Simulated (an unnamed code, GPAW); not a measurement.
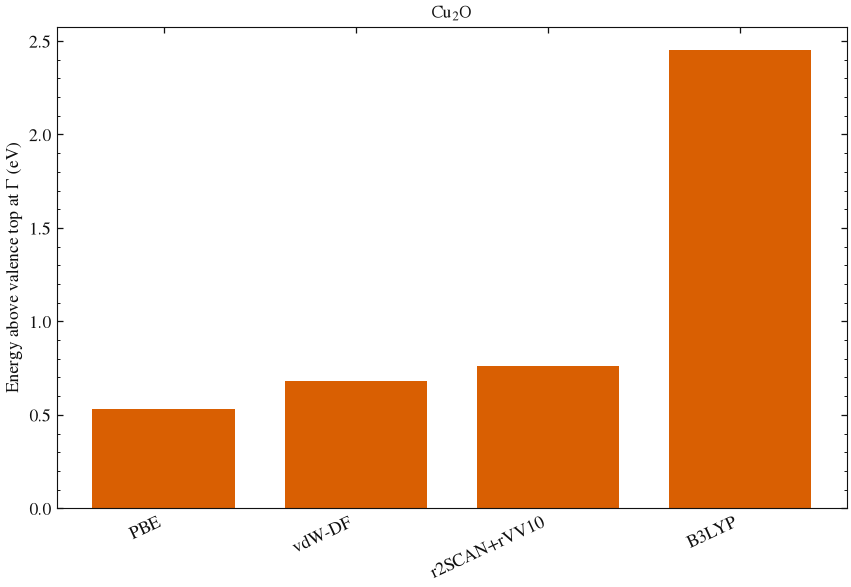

Lowest conduction level at Γ, counted from the valence-band top at Γ, by several methods on one cell of Cu₂O, space group Pn-3m (No. 224), 6 atoms in the cell; cubic a = 4.260 Å. All runs are without spin-orbit coupling and carry no moments.

```csv
method,program,Γ (eV)
PBE,unnamed code,0.53
vdW-DF,GPAW,0.68
r2SCAN+rVV10,unnamed code,0.76
B3LYP,unnamed code,2.45
```

Estimate the HSEsol values. It was run as: HSEsol, unnamed-code PAW, 4×4×4 k mesh, 420 eV cutoff, Fermi-Dirac smearing of 0.05 eV (unnamed code).

Answer. Exact exchange opens the gap over the semilocal values shown, the highest of which is 0.76 eV (r2SCAN+rVV10) at Γ. HSEsol gives 1.98 eV at Γ, which is +1.45 eV from PBE at Γ.

How do the methods rank at Γ?

Answer. From low to high: PBE 0.53, vdW-DF 0.68, r2SCAN+rVV10 0.76, HSEsol 1.98, B3LYP 2.45 eV. Too close to rank are vdW-DF against r2SCAN+rVV10 (different programs, potentials, meshes and cutoffs).

Settings. PBE: unnamed-code PAW, 6×6×6 k mesh, 420 eV cutoff, Fermi-Dirac smearing of 0.05 eV (unnamed code). vdW-DF: GPAW PAW data sets (gpaw-data 1.2.1), 5×5×5 k mesh, 800 eV cutoff, Fermi-Dirac smearing of 0.05 eV (GPAW 26.7.0). r2SCAN+rVV10: unnamed-code PAW, 6×6×6 k mesh, 500 eV cutoff, Fermi-Dirac smearing of 0.05 eV (unnamed code). B3LYP: unnamed-code PAW, 4×4×4 k mesh, 420 eV cutoff, Fermi-Dirac smearing of 0.05 eV (unnamed code).

These are five of the 32 methods that were run on this cell. The runs come from different programs and meshes, which adds differences of its own. vdW-DF, r2SCAN+rVV10, HSEsol and B3LYP: the PAW data sets were made with another functional. LDA, GGA and most meta-GGA functionals understate gaps. HSEsol and B3LYP: the k mesh is thin for exact exchange.

Timing: 5 timed runs behind this (inputs of 6 atoms), on 1 to 2 threads of various Arm Neoverse and Intel Xeon processors. Of these: PBE single point in the unnamed code, 2.8 s on one thread; B3LYP single point in the unnamed code, 29 s on 2 threads; HSEsol single point in the unnamed code, 37 s on 2 threads. The times give a sense of scale, and aren't a controlled comparison. The hosts were shared, so the times are rough. The unnamed code was a development build.
